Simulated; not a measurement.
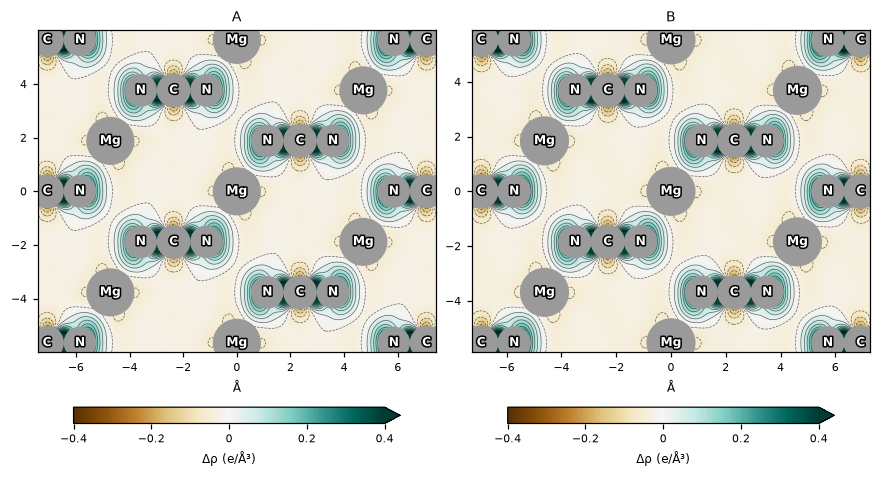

MgCN$_{2}$: deformation density on the (110) plane of the conventional cell at two volumes, with the same fractional coordinates and one colour scale. Grey discs cover the cores. Panel B has 94 % of the volume of panel A.

Space group R-3m; not relaxed (largest force 0.4 eV/Å). The cell comes from a database of computed structures, not from a measurement.

These are results of DFT PBE, scalar-relativistic, plane waves, PAW, not measurements.

> What changes between the database cell and the scaled one?

The pressure is 4 GPa in A and 16 GPa in B.
- The rearranged charge is 0.26 e an atom in A and 0.27 e in B.
- The scaled cell isn't relaxed: forces reach 2.2 eV/Å.

Two timed runs behind this (inputs of 4 atoms) took 49 s of wall time each, on one thread of Intel Xeon Platinum 8488C (Sapphire Rapids). The hosts were shared with other jobs. The program was a development build.
